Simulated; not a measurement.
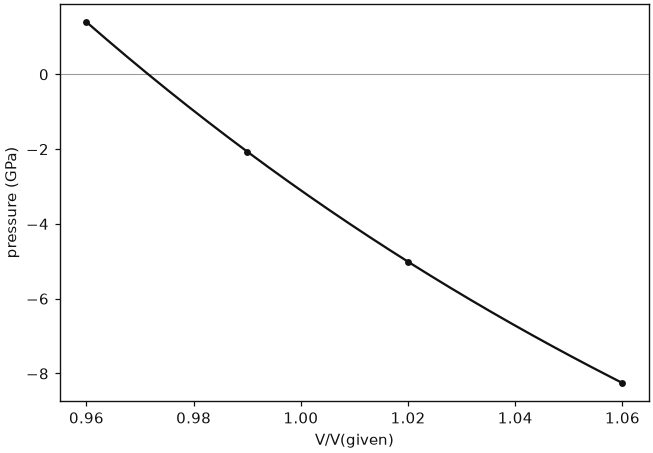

The figure shows the pressure against V/V(given) for MgF₂, space group P4_2/mnm (No. 136).

Cell as given: a = 4.621 Å, b = 4.621 Å, c = 3.016 Å, α = 90.00°, β = 90.00°, γ = 90.00°; 6 atoms.

Calculation: periodic Kohn-Sham DFT of a crystal at fixed atoms, scaled to the stated factor times the given cell; pressure positive in compression. Level: LDA.

- method: frozen-core PAW
- relativity: scalar
- k mesh: 5×5×7
- occupations: Fermi–Dirac
- smearing width: 0.02 eV
- wave cutoff: 420 eV
- PAW set: soft_2

V(given) is 10.73 Å³/atom.

> What does the pressure do across the range?

It falls from 1.399 GPa at V/V(given) 0.96 to −8.255 GPa at 1.06, and changes sign near 0.97.

Caveats: PAW files made with PBE; shape and atomic fractions are frozen while scaling, which makes layered, chain and framework solids too stiff.

The computed values:

```
V/V(given)  pressure (GPa)
      0.96           1.399
      0.99          -2.067
      1.02          -5.011
      1.06          -8.255
```

Cost: 4 timed runs behind this (inputs of 6 atoms) needed 1.2 to 1.3 s of wall time each, on 2 threads of Arm Neoverse V2. Launch command: `dft run input.yaml --threads 2 --pin off --max-ram 8192MiB --backend cpu --events-out ev --progress --plain --runs-dir out`. The hosts were shared with other jobs. The program was a development build.
